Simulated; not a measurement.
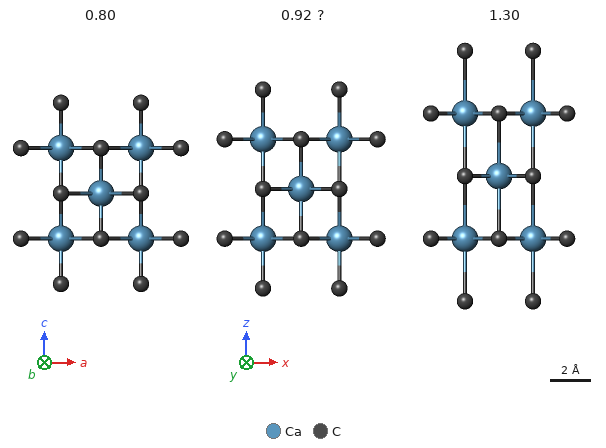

Energy scan for crystalline CaC2 (Immm), in which the ratio of the cell's length along z to its lengths across, counted as 1 for the reference, is changed at fixed volume (a c/a path), with the atoms kept at their fractional coordinates. x, y and z are the Cartesian axes of the input. Style: ball-and-stick. Shown: the conventional cell (2 times the calculation's cell), along the b axis. Lengths and directions refer to the drawn axes.

Level of theory: DFT PBEsol, scalar-relativistic, plane waves, PAW. (plane-wave cutoff 420 eV; k-point mesh 10 × 10 × 10; occupations gaussian; smearing width 0.05 eV; no spin polarisation). Energies (free energies at the smearing named) are counted from the cell as listed in its source, which wasn't relaxed.

```csv
axial ratio over its reference value,ΔE (meV/atom)
0.80,297
0.85,149
0.92,?
0.96,8
1.00,0
1.05,13
1.10,47
1.20,168
1.30,346
```

> One row is withheld. What is its energy?

A straight line between the two neighbours gives 59 meV/atom. A cubic through the four nearest rows (0.80, 0.85, 0.96, 1.00) gives, with Lagrange weights, (−0.1400)(297) + (0.4655)(149) + (0.9545)(8) + (−0.2800)(0) = 35 meV/atom. The calculation gives 37 meV/atom, so the cubic is 2 meV/atom too low and the straight line 22 meV/atom too high, as the curve bends upwards here.

The whole profile:

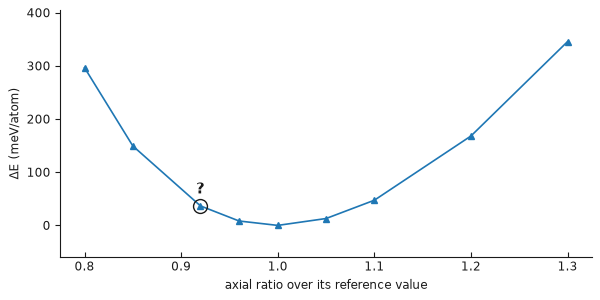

Timing: 9 of the runs behind this (PBEsol single point; inputs of 3 atoms) took 4.9 to 6.1 s of wall time each (median 5.1 s), on one thread (processor not recorded). The program was a development build.
